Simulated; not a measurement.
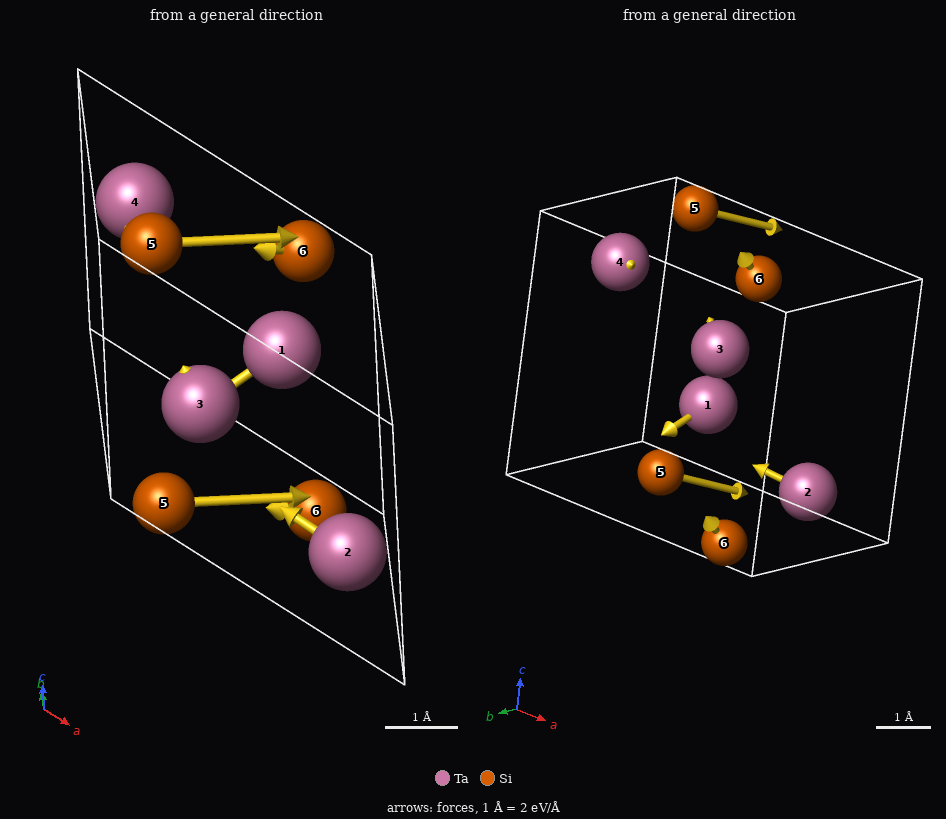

Structure drawing (spheres-only), viewed from two general directions. The simulation cell is outlined; an atom on or near a face, edge or corner is repeated at each equivalent position. The arrows are the computed forces on the atoms.

System: Ta$_{2}$Si. The calculation: unnamed code, DFT PBEsol, scalar-relativistic, plane waves, PAW, with wavefunction cutoff 420 eV, k-grid 12×12×12, Gaussian smearing of 0.15 eV, no spin polarisation.

Q: Judging by the arrows, is the geometry relaxed?

A: No. The atoms still feel forces of up to about 3.4 eV/Å, far above a usual threshold of 0.01 to 0.03 eV/Å.

Q: Which atom carries the strongest force?

A: Si5, about 3.4 eV/Å.

Starting structure: a structure listed in the Materials Project. The cell was then strained or its atoms displaced on purpose. It went into a calculation with the program.

The PBEsol single point behind this (6 atoms in its input) took 34 s of wall time on 2 threads of AMD EPYC 9R45 (Zen 5), with a peak memory of 2.1 GiB. The host was shared with other jobs. The program was a development build.
